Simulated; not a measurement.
System: TiAs, space group P6_3/mmc (No. 194).

The given structure:
```xyz
8
Lattice="-1.8018 -3.1208 0.0000 1.8018 -3.1208 0.0000 0.0000 0.0000 12.1554" Properties=species:S:1:pos:R:3 pbc="T T T"
Ti   -1.8018   -3.1208    2.2791
Ti   -1.8018   -3.1208    8.3569
Ti   -1.8018   -3.1208    5.3180
Ti   -1.8018   -3.1208   11.3957
As    0.0000   -2.0805    3.7986
As    0.0000   -2.0805    9.8763
As    0.0000   -4.1611    0.7597
As    0.0000   -4.1611    6.8374
```

Method: rigid opening of a crystal across a plane by lengthening cell vector c along the normal, one cut a cell, unrelaxed, by plane-wave density functional theory with PAW datasets, free energies less that of the undisturbed cell; scalar-relativistic. Level: PBEsol, no spin polarisation.

- wave cutoff: 420 eV
- k mesh: 15×15×4
- occupations: Gaussian
- smearing width: 0.15 eV
- k shift: (0, 0, 0) (mesh steps)
- start: relaxed
- height of the cut: 0 (fraction of cell vector c)

Predict the separation energy against opening. The opening takes the values −0.30, −0.15, 0.00, 0.25, 0.50, 0.75, 1.00, 1.50, 2.00, 3.00, 4.50, 6.00 Å.

The energy levels off at about 5120 mJ/m², the work of separating the two rigid halves, or 2560 mJ/m² for each new face on average. The energy rises on both sides of the starting structure, which is therefore the lowest of these points. The separation energy is 555.4 mJ/m² at opening −0.30 Å and 5122.4 mJ/m² at 6.00 Å; the lowest computed point is at opening 0.00 Å (0.0 mJ/m²), in a single well. The greatest sampled traction is 29.6 GPa. The opening at greatest traction is 0.75 Å.

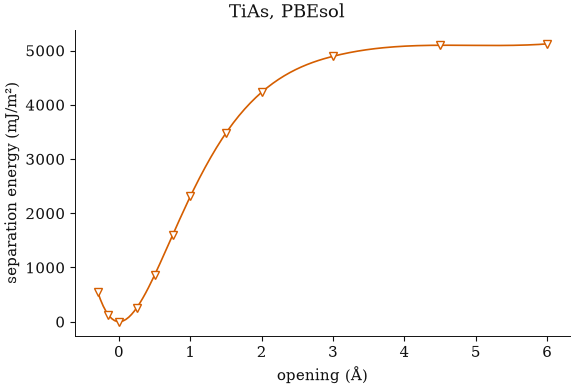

Cost: 12 of the runs behind this (PBEsol single point; inputs of 8 atoms) took 20 to 49 s of wall time each (median 33 s), on 2 threads of AMD EPYC 7B13 (Zen 3). Launch command: `dft run input.yaml --threads 2 --pin off --max-ram 5120MiB --backend cpu --events-out ev --progress --plain --runs-dir out`. The hosts were shared with other jobs. The program was a development build.
